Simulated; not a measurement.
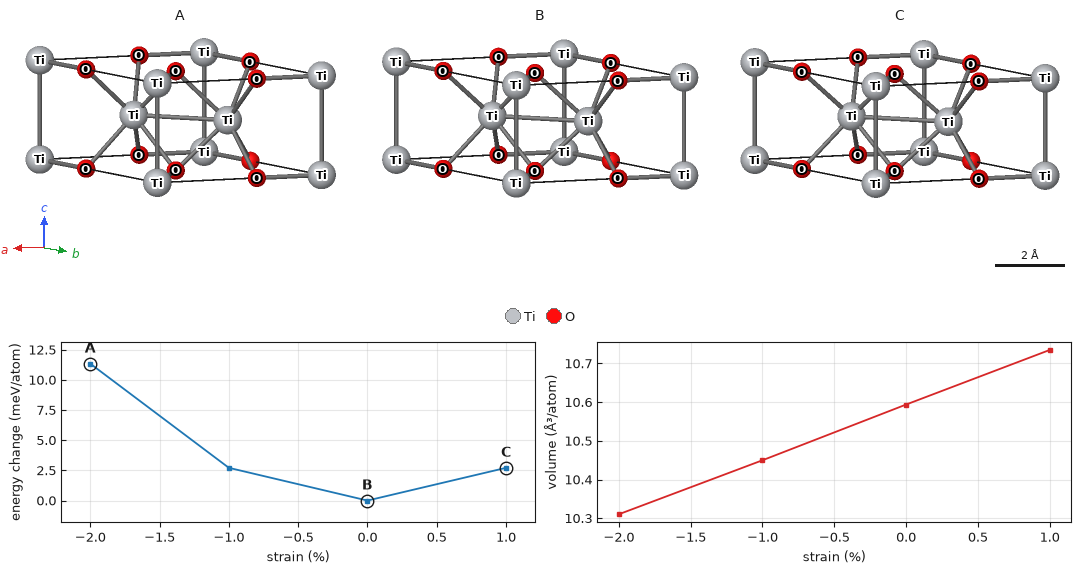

Members of a series of calculations on a crystal of TiO (set up in P-62m), marked on the first curve. Style: ball-and-stick. Shown: the cell of the calculation, from a free direction.

Theory: DFT r2SCAN+U, scalar-relativistic, plane waves, PAW. Settings: plane-wave cutoff 500 eV; k-point mesh 12 × 12 × 12; occupations gaussian; smearing width 0.1 eV; U Ti 4.0 eV; no spin polarisation.

### Which kind of strain is it, and how does the structure respond?

Biaxial strain in the a–b plane, c and atoms relaxed. A (strain −2.0 %): energy change 11.3 meV/atom, volume 10.31 Å³ per atom. B (strain 0.0 %): energy change 0.0 meV/atom, volume 10.59 Å³ per atom. C (strain 1.0 %): energy change 2.7 meV/atom, volume 10.73 Å³ per atom. The rest compares A with C. Cell: a = b 4.927 → 5.078 Å (+3.1 %), c 2.943 → 2.885 Å (−2.0 %). Volume +4.1 %. Near-neighbour distances before and after: Ti–Ti 2.844 → 2.932 Å, Ti–Ti 2.943 → 2.885 Å, O–Ti 1.943 → 1.978 Å.

Timing: 4 of the runs behind this (inputs of 6 atoms) took 66 s to 6.4 min of wall time each, on one thread of Arm Neoverse V1 or Arm Neoverse V2. The hosts were shared, and the program was a development build.
